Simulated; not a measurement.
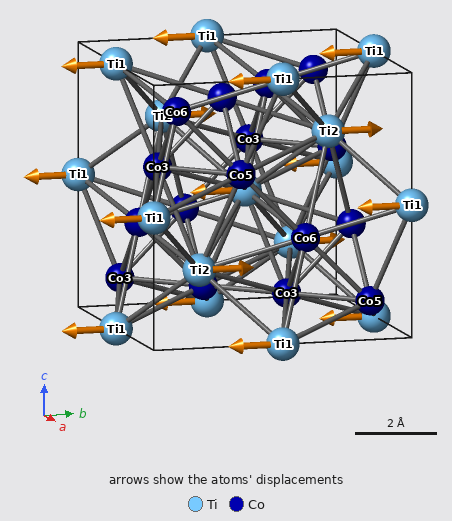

One vibrational mode of crystalline TiCo₂ at the zone centre. The orange arrows give the relative displacements of the atoms. A ball-and-stick model of the conventional cell (4 times the calculation's cell), seen slightly off an axis. Lengths and directions refer to the drawn axes.

Level of theory: DFT PBE, scalar-relativistic, plane waves, PAW.

Input file:
```yaml
crystal:
  lattice:
    - [0.0, 3.3275085235, 3.3275085235]
    - [3.3275085235, 0.0, 3.3275085235]
    - [3.3275085235, 3.3275085235, 0.0]
  atoms:
    - { symbol: Ti, position: [0.5, 0.5, 0.5], spin: -0.26 }
    - { symbol: Ti, position: [0.75, 0.75, 0.75], spin: -0.26 }
    - { symbol: Co, position: [0.125, 0.125, 0.125], spin: 0.66 }
    - { symbol: Co, position: [0.625, 0.125, 0.125], spin: 0.66 }
    - { symbol: Co, position: [0.125, 0.125, 0.625], spin: 0.66 }
    - { symbol: Co, position: [0.125, 0.625, 0.125], spin: 0.66 }
basis:
  ecutwfc: 420
kpoints:
  mp_grid: { grid: [10, 10, 10] }
hamiltonian:
  xc: pbe
scf:
  occupations: { method: gaussian, width: 0.2 }
output:
  eigenvalues: true
  populations: true
magnetization:
  spin_polarized: true
phonons:
  method: dfpt
  eigenvectors: true
```

Command:
```bash
dft run input.yaml --threads 2 --pin off --max-ram 7168MiB --backend cpu --events-out ev --progress --plain --runs-dir out
```

The frequencies depend somewhat on the k-mesh and the smearing.

### Describe the mode and give its frequency.

This is the T₂g mode (triply degenerate; one member of the set is drawn) at 6.82 THz, optical level 4 of 6, counted from below, Raman-active by symmetry. The Co atoms stay at rest; all motion is along b; atoms of one kind move against one another, with no net shift of their sublattice.

Time and hardware: a run of the PBE phonon calculation behind this took 15 min of wall time on 2 threads of Intel Xeon at 2.7 GHz, with a peak memory of 4.8 GiB. The host was shared, so the time is rough. The program was a development build.
